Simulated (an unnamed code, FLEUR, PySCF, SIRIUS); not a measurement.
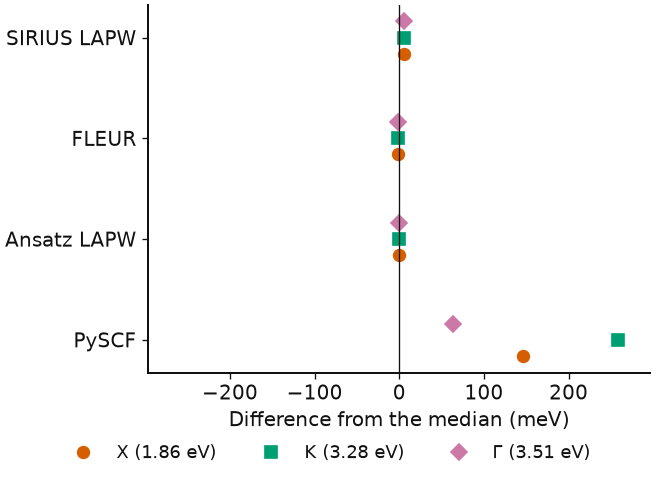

Lowest conduction level at each named k point, counted from the valence-band top at X, for rocksalt BaO, space group Fm-3m, 2 atoms in the primitive cell; cubic a = 5.500 Å. Four programs ran PBEsol (no spin polarisation, no spin-orbit coupling) on the same cell and 8×8×8 k mesh. The plot shows each result less the median of the all-electron runs, which the legend gives.

### How well do the programs agree?

The all-electron programs (unnamed-code LAPW, FLEUR and SIRIUS LAPW) agree within 7 meV at these points. PySCF departs by up to +258 meV (at K). At a point that isn't plotted the departure is larger: +298 meV for PySCF at W.

```csv
program,kind,valence electrons,X (eV),K (eV),Γ (eV)
PySCF,local basis,16,2.005,3.539,3.570
unnamed-code LAPW,all-electron,–,1.859,3.281,3.507
FLEUR,all-electron,–,1.858,3.280,3.506
SIRIUS LAPW,all-electron,–,1.865,3.286,3.513
```

Settings. DZVP-MOLOPT-SR/GTH-PBE (potentials made for PBE), 8×8×8 k mesh in the self-consistent step, Fermi-Dirac smearing of 0.05 eV (PySCF). all-electron LAPW, Fermi-Dirac smearing of 0.05 eV (unnamed code). all-electron, Fermi-Dirac smearing of 0.05 eV (FLEUR). all-electron FP-LAPW, Fermi-Dirac smearing of 0.05 eV (SIRIUS 7.12.0).

Spin-orbit coupling is left out, which matters for Ba. LDA, GGA and most meta-GGA functionals understate gaps. PySCF: the potentials were made for another functional. PySCF: the basis of atomic orbitals isn't converged, which shifts gaps and empty levels.

Wall-clock times with 2 atoms in the input: PBEsol single point in the unnamed code, 5.9 s on one thread. The hosts were shared, so the times are rough. The unnamed code was a development build.
